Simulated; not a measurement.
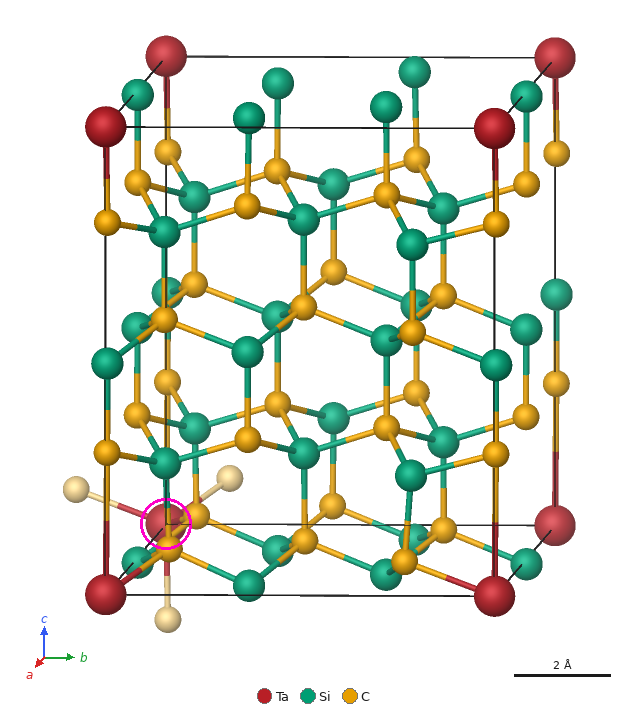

Ball-and-stick representation of a periodic structure, projected slightly off an axis. Lines trace the edges of the cell (the run's own, in a reduced setting). The neighbours of the ringed atom that lie outside the box are added in fainter colours.

Cell dimensions are a = 6.152 Å, b = 8.138 Å, c = 10.096 Å, α = 90.00°, β = 90.00°, γ = 100.89°.

The composition is TaSi$_{23}$C$_{24}$.

How is Si coordinated?

Answer. Four C in a distorted tetrahedral arrangement at about 1.9 Å.

How do the bonded atoms link up through the crystal?

Answer. The bonds build a three-dimensional framework.

Its origin is a structure as deposited in the Crystallography Open Database, repeated into a supercell with a point defect put in. The atoms were relaxed in a fixed cell with DFT, PBE, plane-wave PAW, scalar-relativistic.

At this level of theory the cell isn't at rest (compressed, at 7 GPa), so its distances can differ from those at equilibrium, the more so the softer the solid.

Run time: a run of the calculation behind this (48 atoms in its input) took 11 min on 4 threads of Arm Neoverse V1, with a peak memory of 3 GiB. Command: `dft run input.yaml --threads 4 --pin off --max-ram 8192MiB --backend cpu --events-out ev --progress --plain --runs-dir out`. The host was shared, and the program was a development build.
